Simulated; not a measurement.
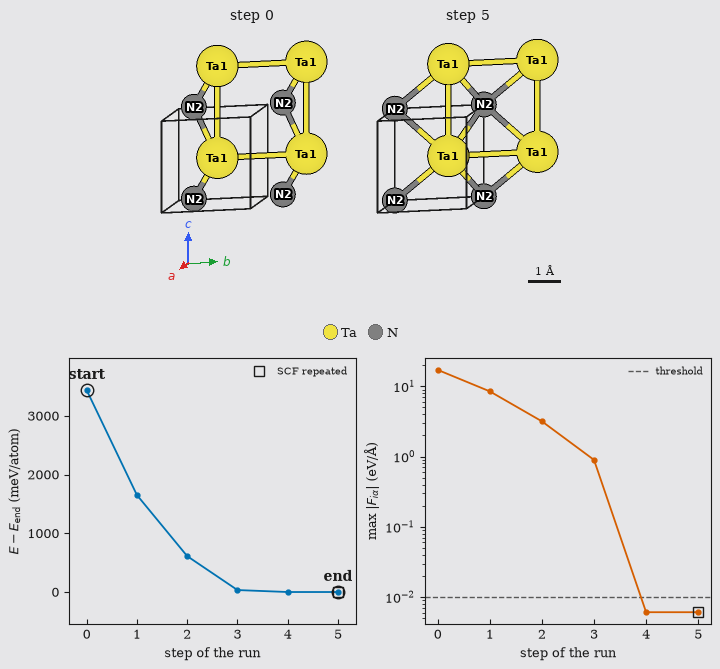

First and last geometry of a relaxation of crystalline TaN (set up in P1), with the history of the run. The picture is a ball-and-stick view of the cell of the calculation, repeated 1 × 2 × 2 with one cell outlined, seen slightly off an axis.

Case: all atoms moved at random, sigma 0.25 Å for each component; relaxed back.

Method: DFT PBE, scalar-relativistic, plane waves, PAW.

Input file:
```yaml
crystal:
  lattice:
    - [2.9501846796, 0.0, 0.0]
    - [-1.4750923398, 2.5549348784, 0.0]
    - [0.0, 0.0, 2.8977716012]
  atoms:
    - { symbol: Ta, position: [0.2619508897, 0.483934889, 0.4784720744] }
    - { symbol: "N", position: [0.0713824436, 0.1827317777, 0.0215279256] }
basis:
  ecutwfc: 420
kpoints:
  mp_grid: { grid: [12, 12, 12] }
hamiltonian:
  xc: pbe
scf:
  occupations: { method: gaussian, width: 0.15 }
output:
  forces: true
  stress: true
  eigenvalues: true
relax:
  adjacent_minimum: "off"
  f_tol: 0.01
  max_steps: 80
```

Launched with:
```bash
dft run input.yaml --threads 1 --pin off --max-ram 2560MiB --backend cpu --events-out ev --progress --plain --runs-dir out
```

Q: Did the run converge, and what did it change?

A: It converged. After 4 accepted moves (5 points after the start) the energy has fallen by 3439 meV per atom. Largest force component: 17 eV/Å at the start, 0.0061 eV/Å at the end. 1 step only repeated the SCF at the same geometry. The largest moves, 0.47 Å, are those of Ta1 and N2. Ta1 goes roughly along [1 3 0]. By element the largest moves are Ta 0.47 Å, N 0.47 Å. The cell doesn't change. Some distances before and after: Ta1–N2 1.536 → 2.236 Å, Ta1–N2 (another image) 2.864 → 2.237 Å, Ta1–N2 (another image) 2.740 → 2.236 Å, Ta1–N2 (another image) 1.756 → 2.236 Å. New near contacts form: Ta1–N2 (2.73 → 2.24 Å), Ta1–N2 (2.74 → 2.24 Å), Ta1–N2 (2.86 → 2.24 Å). Among the angles between lasting bonds that change: Ta1–N2–Ta1 123.2° → 80.8°. The space group (tolerance 0.01 Å) goes from P1 (No. 1) to P-6m2 (No. 187).

Cost: the PBE relaxation behind this (2 atoms in its input) needed 4.3 min of wall time on one thread of Arm Neoverse N1, with a peak memory of 0.6 GiB. The host was shared, and the program was a development build.
